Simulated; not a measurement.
Input file:

```
crystal:
  lattice:
    - [2.132, 1.2309107739, 10.1526666667]
    - [-2.132, 1.2309107739, 10.1526666667]
    - [0.0, -2.4618215478, 10.1526666667]
  atoms:
    - { symbol: Te, position: [0.0, 0.0, 0.0] }
    - { symbol: Te, position: [0.2128, 0.2128, 0.2128] }
    - { symbol: Te, position: [0.7872, 0.7872, 0.7872] }
    - { symbol: Sb, position: [0.6012, 0.6012, 0.6012] }
    - { symbol: Sb, position: [0.3988, 0.3988, 0.3988] }
hamiltonian:
  xc: revpbe
  pseudopotentials: { kind: paw }
  dispersion: d3bj
kpoints:
  mp_grid: { grid: [7, 7, 7] }
scf:
  occupations: { method: fermi_dirac, width: 0.05 }
output:
  forces: true
  stress: true
  write_density: true
  write_potential: true
  elf: true
  volumetric_format: npy
relax:
  f_tol: 0.01
  max_steps: 40
  cell: { stress_tol: 0.05 }
```

Run with:

```sh
dft run input.yaml --threads 2 --pin off --max-ram 5120MiB --backend cpu --events-out ev --progress --plain --runs-dir out
```

Below, planes, directions and counts refer to the conventional cell (a = 4.24 Å, b = 4.24 Å, c = 29.53 Å, α = 90.00°, β = 90.00°, γ = 120.00°).

The fields are those of the relaxed geometry.

Space group R-3m.

These are results of an electronic-structure code, the program Kohn-Sham DFT of a periodic cell, revPBE with D3(BJ), built-in PAW, not measurements.

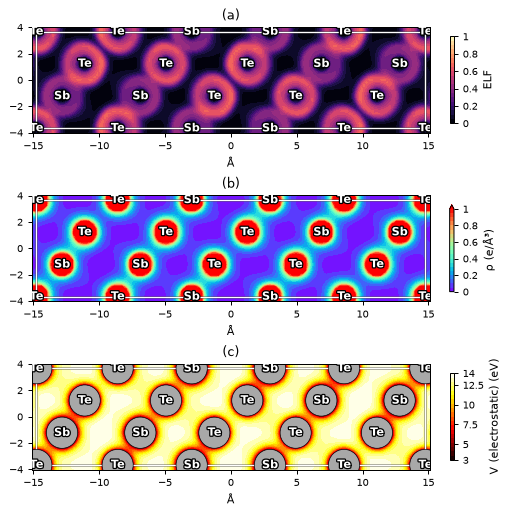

Sb2Te3. (a) ELF; (b) valence charge density (pseudo); (c) electrostatic potential (local pseudopotential plus Hartree) felt by an electron on the (110) plane of the conventional cell. Grey discs cover the atomic cores in the potential map.

The density is the valence pseudo-density of a PAW calculation; it isn't the true density close to the nuclei.

Question: Interpret the plot.

Answer:
- The section cuts through Te and Sb sites.
- Sb–Te (2.99 Å): ρ is about 0.32 e/Å³ halfway; the ELF peaks at about 0.65 in the valence shell of Te, 1.3 Å from its nucleus, and is about 0.60 at the midpoint.
- Sb–Te (3.13 Å): the density is about 0.25 e/Å³ at the midpoint; the ELF peaks at about 0.60 in the valence shell of Te, 1.3 Å from its nucleus, and is about 0.50 at the midpoint.
- Between the atoms the lowest density in this plane is 0.02 e/Å³.
- Outside the cores the potential energy rises away from the atoms and is highest about 2.7 Å from the nearest atoms; its zero is arbitrary.

The revPBE+D3(BJ) cell relaxation behind this (5 atoms in its input) took 1.7 min on 2 threads of Arm Neoverse N1, with a peak memory of 0.59 GiB. The host was shared, so the time is rough. The program was a development build.
